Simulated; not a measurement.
System: C.

Input file:

```
crystal:
  lattice:
    - [-2.1268362731, 1.2279462884, 0.0110113261]
    - [-2.1268362731, -1.2279462884, 0.0110113261]
    - [-2.0638247783, -0.4093154295, 10.6161967844]
  atoms:
    - { symbol: C, position: [-0.1111167211, -0.3889014966, 0.8333543263] }
    - { symbol: C, position: [0.4444388344, 0.3888762812, 0.1666876596] }
    - { symbol: C, position: [0.6666610566, 0.4999873923, 0.500020993] }
    - { symbol: C, position: [0.11110561, 0.055545941, 0.166679007] }
    - { symbol: C, position: [0.3333278322, 0.1666570521, 0.5000123404] }
    - { symbol: C, position: [0.5555500545, 0.2777681632, 0.8333456737] }
basis:
  ecutwfc: 500
kpoints:
  mp_grid: { grid: [12, 12, 3] }
hamiltonian:
  xc: r2scan
scf:
  occupations: { method: gaussian, width: 0.05 }
output:
  forces: true
  stress: true
  eigenvalues: true
  write_density: true
  write_potential: true
  elf: true
  volumetric_format: npy
```

Run with:

```sh
dft run input.yaml --threads 2 --pin off --max-ram 5120MiB --backend cpu --events-out ev --progress --plain --runs-dir out
```

Below, planes, directions and counts refer to the conventional cell (a = 2.46 Å, b = 2.46 Å, c = 10.64 Å, α = 87.76°, β = 85.59°, γ = 60.00°).

Space group P-1; a cell that goes back to a database of computed crystals (as listed there, or changed since), not necessarily the ambient phase.

Level of theory: DFT r2SCAN, scalar-relativistic, plane waves, PAW.

**Predict the valence pseudo-density and electron localisation function between the atoms.**

C–C (1.42 Å): ρ at the midpoint is about 2.1 e/Å³; the ELF peaks at about 0.95 between the atoms (localised, covalent bonding).

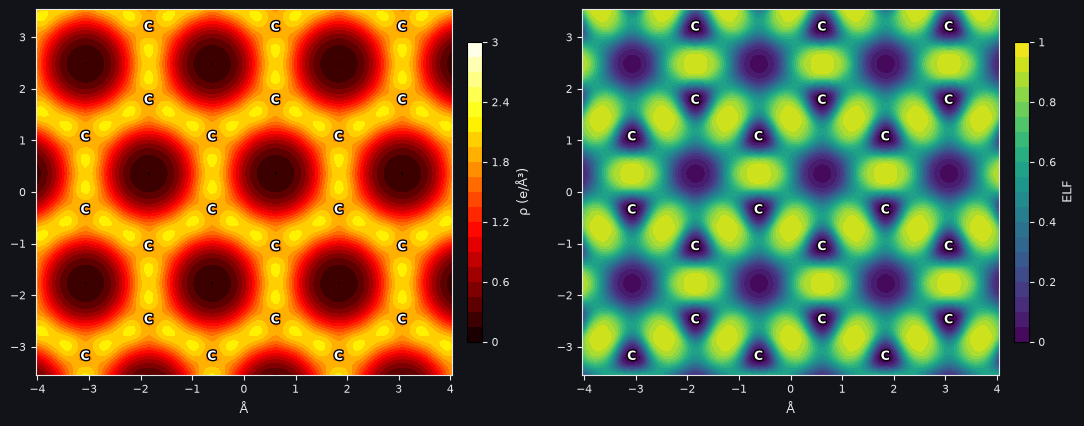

Computed valence pseudo-density and electron localisation function on the (001) plane of the conventional cell, in this order. 

Core electrons are frozen (PAW), and the valence fields are smoothed inside the atomic spheres.

The r2SCAN single point behind this (6 atoms in its input) took 20 s of wall time on 2 threads of Arm Neoverse V1, with a peak memory of 0.58 GiB. The host was shared with other jobs. The program was a development build.
